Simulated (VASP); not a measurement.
Consider SmAl$_{3}$Pd$_{2}$.

```yaml
crystal:
  lattice:
    - [5.41310, 0.00000, 0.00000]
    - [-2.70655, 4.68788, 0.00000]
    - [0.00000, 0.00000, 4.19971]
  atoms:
    - { symbol: Sm, position: [0.00000, 0.00000, 0.00000] }
    - { symbol: Pd, position: [0.66667, 0.33333, 0.00000] }
    - { symbol: Pd, position: [0.33333, 0.66667, 0.00000] }
    - { symbol: Al, position: [0.00000, 0.50000, 0.50000] }
    - { symbol: Al, position: [0.50000, 0.50000, 0.50000] }
    - { symbol: Al, position: [0.50000, 0.00000, 0.50000] }
```

Space group P6/mmm; spin-polarised.

The calculation used Kohn-Sham DFT of a periodic cell, PBEsol, VASP PAW PBE potentials, recommended (VASP).

Question: Predict the valence pseudo-density and spin density between the atoms.

Answer: Al–Pd (2.62 Å): ρ at the midpoint is about 0.33 e/Å³.
Sm–Pd (3.13 Å): ρ at the midpoint is about 0.17 e/Å³.
The largest spin moments sit on Sm: +5.4 μB in one cell of 6 atoms: parallel main moments, as the calculation's own cell holds one site of this kind. The cell of the calculation (6 atoms) carries 5.7 μB of net spin moment.

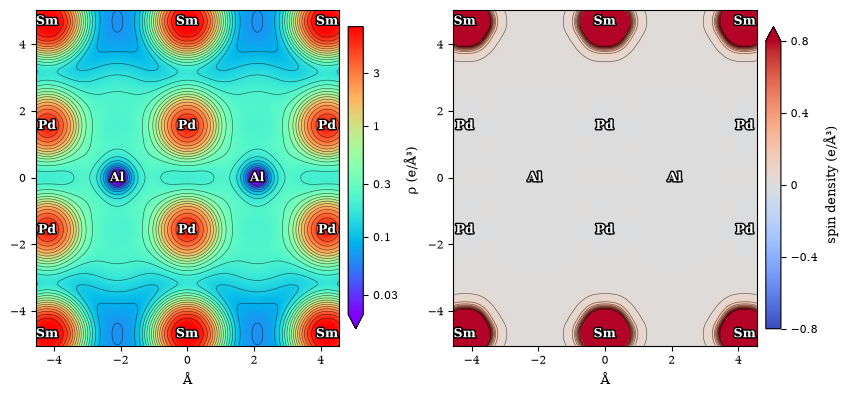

Computed valence pseudo-density and spin density on the (110) plane of the conventional cell, in this order. 

The PBEsol single point behind this (6 atoms in its input) needed 7.5 min on one MPI rank of AMD EPYC 7R43 (Zen 3). The command was `mpirun -np 1 vasp_std > vasp.out`. The host was shared with other jobs.
